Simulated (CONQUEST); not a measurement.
## Band-structure run of ScS

ScS (4 atoms in the cell), computed with Kohn-Sham DFT of a periodic cell, OLYP, PseudoDojo NC PBEsol, no spin polarisation (CONQUEST 1.3).

The structure derives from an entry of the Crystallography Open Database. It belongs to a series of runs on one base structure; here: volume scaled by 0.96.

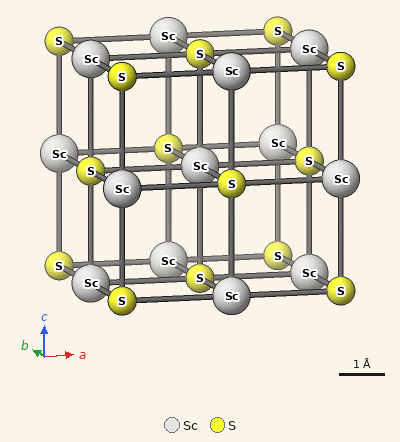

Fig. 1: The input geometry (ball-and-stick view of the cell 2 times as large as that of the calculation, set on its symmetry axes, seen slightly off an axis).

### Input
```
IO.Title ScS
IO.Coordinates coords.dat
IO.FractionalAtomicCoords T
IO.Iprint 2
IO.Iprint_init 1
General.NumberOfSpecies 2
General.PseudopotentialType hamann
General.DistanceUnits A
General.FunctionalType -110131
General.DifferentFunctional T
AtomMove.TypeOfRun static
AtomMove.FullStress T
Grid.GridCutoff 120
DM.SolutionMethod diagon
Diag.MPMesh F
Diag.kT 0.00367493
minE.SCTolerance 1e-6
SC.MaxIters 100
minE.SelfConsistent F
General.LoadRho T
Diag.KspaceLines T
Diag.NumKptLines 9
Diag.NumKpts 8
IO.writeDOS T
%block ChemicalSpeciesLabel
1 44.960 Sc
2 32.070 S
%endblock
%block Diag.KpointLines
0.000000 0.000000 0.000000
0.000000 0.500000 0.000000
0.000000 0.500000 0.000000
0.500000 0.500000 0.000000
0.500000 0.500000 0.000000
0.000000 0.000000 0.000000
0.000000 0.000000 0.000000
0.000000 0.000000 0.500000
0.000000 0.000000 0.500000
0.000000 0.500000 0.500000
0.000000 0.500000 0.500000
0.500000 0.500000 0.500000
0.500000 0.500000 0.500000
0.000000 0.000000 0.500000
0.000000 0.500000 0.000000
0.000000 0.500000 0.500000
0.500000 0.500000 0.000000
0.500000 0.500000 0.500000
%endblock
```

Machine: 1 thread of AMD EPYC (Zen 4), 16 GiB of memory available, shared host.

Command:
```bash
Conquest (self-consistent run, then this one in the same folder)
```

### What the program printed
```
Simulation cell dimensions:     3.6035 A  x     3.6035 A  x     5.0962 A

      Atomic coordinates (A )
         Atom         X         Y         Z  Species
            1    0.0000    0.0000    4.8152        1
            2    3.4049    3.4049    0.0000        1
            3    0.0000    0.0000    0.0000        2
            4    3.4049    3.4049    4.8152        2
    Using
        This calculation includes non-local pseudopotentials,
         with a maximum core radius of      8.11966410

    Job title: ScS
    Job to be run: static calculation

    Ground state search:
      Support functions represented with PAO basis
      1:1 PAO to SF mapping
      Non-spin-polarised electrons
      Solving for the K matrix using diagonalisation
      Using Fermi-Dirac smearing

    Integration grid size:     36 x   36 x   48

    Integration grid spacing:  0.100 A  x 0.100 A  x 0.106 A

    Number of species:  2
    --------------------------------------------------------
    |   #  mass (au)  Charge (e)  SF Rad (A )  NSF  Label  |
    --------------------------------------------------------
    |   1     44.960      11.000        4.459   19  Sc     |
    |   2     32.070       6.000        3.397   13  S      |
    --------------------------------------------------------

    LibXC version:  6. 2. 2
    Using the GGA functional Handy & Cohen OPTX 01
    Using the GGA functional Lee, Yang & Parr

           radial cut-off to be used is taken to be max PAO cut-off radius for this species:    8.119664

           greatest ang. mom. for making density from PAOs:  2

           radial cut-off to be used is taken to be max PAO cut-off radius for this species:    6.083497

           greatest ang. mom. for making density from PAOs:  2
    Minimum blocs/proc is      972. Maximum blocs/proc is      972
    set_atom_dens: In set_atomic_density, electrons :      34.000000000000
 matrix_size & matrix_size_padH =           64          64

    Screened ion int: energy:     -88.584121562646 Ha

          Harris-Foulkes Energy            :      -119.279901260500367 Ha
          GroundState Energy (E-(1/2)TS)   :      -119.280882610368025 Ha
          Free Energy (E-TS)               :      -119.281863960235682 Ha
          DFT Total Energy                 :      -119.464385208740225 Ha
          Total number of electrons        :        34.000028147104736
      | Number of electrons      =        34.000028
      |* band energy as 2Tr[K.H] =       -30.868055385101094 Ha
      |  screened ion-ion energy =       -88.584121562645848 Ha
      |  Ha correction           =         0.004822200919634 Ha
      |  XC correction           =         0.167453486326935 Ha
      | GS Energy as E-(1/2)TS   =      -119.280882610368025 Ha
      | Free Energy as E-TS      =      -119.281863960235682 Ha
      |* Harris-Foulkes energy   =      -119.279901260500367 Ha
      |* DFT total energy        =      -119.464385208740225 Ha
      |  estimated accuracy      =         0.184483948239858 Ha
    get_E_and_F: Change in energy during last step of electronic optimisation:  0.00000E+00

    BIBLIOGRAPHY: Please consider citing the following references in the conquest.bib file

    CONQUEST:         Bowler2002pt, Miyazaki2004, Nakata2020
    Basis:            Bowler2019
    DM:               Bowler:2006xr
    Pseudopotentials: Hamann2013, Bowler2019
    XC references from LibXC:
      C. Lee, W. Yang, and R. G. Parr.,  Phys. Rev. B 37, 785 (1988)

    Warnings written to file Conquest_warnings; please check
```

### Summary

| quantity | value |
| --- | --- |
| outcome | converged |
| space group (tolerance 0.01 Å) | Fm-3m (225) |
| electrons treated | 34 |
| Fermi energy of the self-consistent step | −4.805 eV |
| gap on the band path | 0.00 eV |
| wall time | 7.9 s |
| peak memory | 0.42 GiB |

### Remarks

Further notes kept with the run: read_and_write: Functional in input file differs to pseudopotential but proceeding: -110131 -116133. Points of doubt noted for this run: output prints bohr positions as angstrom; potential of other functional.
